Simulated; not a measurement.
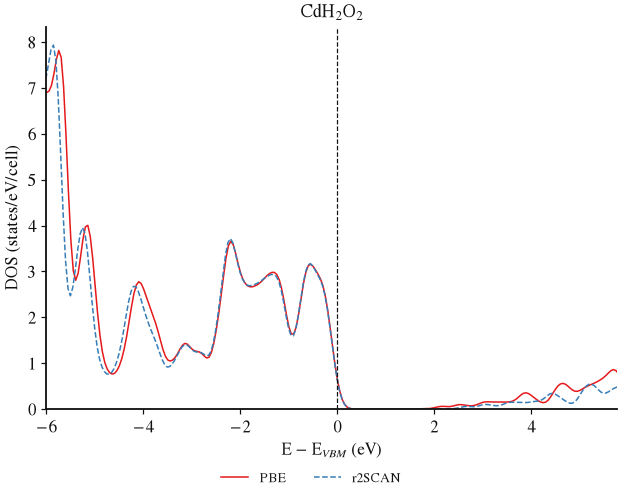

Total densities of states of CdH₂O₂, space group C2/m, 5 atoms in the cell, uniaxial (x) strain −0.3%, by two methods on the same cell. The curves are built from the levels of the k mesh with Gaussians 0.3 eV wide, which also blur the band edges. Each is counted from its own valence-band top.

How do the methods compare?

Answer. PBE gives a gap of 1.78 eV and r2SCAN gives a gap of 2.31 eV.

Settings. PBE: DFT, PBE, plane waves, PAW, no spin polarisation, 12×12×6 k mesh, 420 eV cutoff. r2SCAN: DFT, r2SCAN, plane waves, PAW, no spin polarisation, 12×12×6 k mesh, 500 eV cutoff.

The atoms aren't at rest in this cell (largest force 0.3 eV/Å), so the relaxed material can differ.

Of two timed runs behind this (inputs of 5 atoms), the shorter needed 4.1 s of wall time and the longer 9.8 s, on 4 threads of Arm Neoverse V1. The hosts were shared, and the program was a development build.
